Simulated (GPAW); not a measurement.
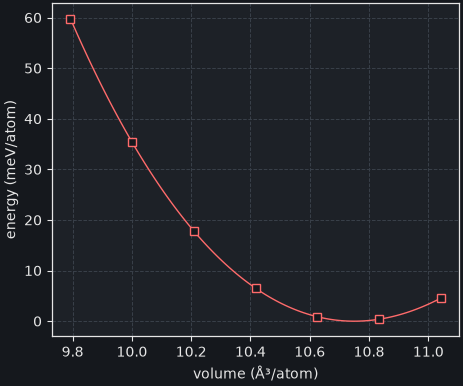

The picture above shows the energy against volume.

Computed with GPAW 26.7.0: PAW DFT in plane waves, on a grid or in atomic orbitals, no spin polarisation; energies at scaled volumes of the given cell, shape and fractions fixed, counted from the fit's minimum, third-order Birch-Murnaghan fit. Level: PBE.

> For which of these solids was it computed?
A. Ga, Cmcm (No. 63)
B. AlN, F-43m (No. 216)
C. BN, P1 (No. 1)

B, AlN: energy from 0.42 meV/atom to 59.80 meV/atom, V0 10.75 Å³/atom, B0 192 GPa. The others give: BN, energy from 0.00 meV/atom to 46.90 meV/atom, V0 8.412 Å³/atom, B0 256 GPa; Ga, energy from 0.16 meV/atom to 30.17 meV/atom, V0 19.3 Å³/atom, B0 51.3 GPa.

For BN, limits of the calculation: the atomic fractions, and in a volume scan the shape, are frozen while scaling, which makes layered, chain and framework solids too stiff.

For Ga, limits of the calculation: the atomic fractions, and in a volume scan the shape, are frozen while scaling, which makes layered, chain and framework solids too stiff.

Timing: 3 timed runs behind this (PBE equation of state; inputs of 2 atoms) needed 86 s to 5.5 min of wall time each, on 1 to 4 threads or MPI ranks of various Arm Neoverse and Intel Xeon processors. The hosts were shared with other jobs, which can slow a run.
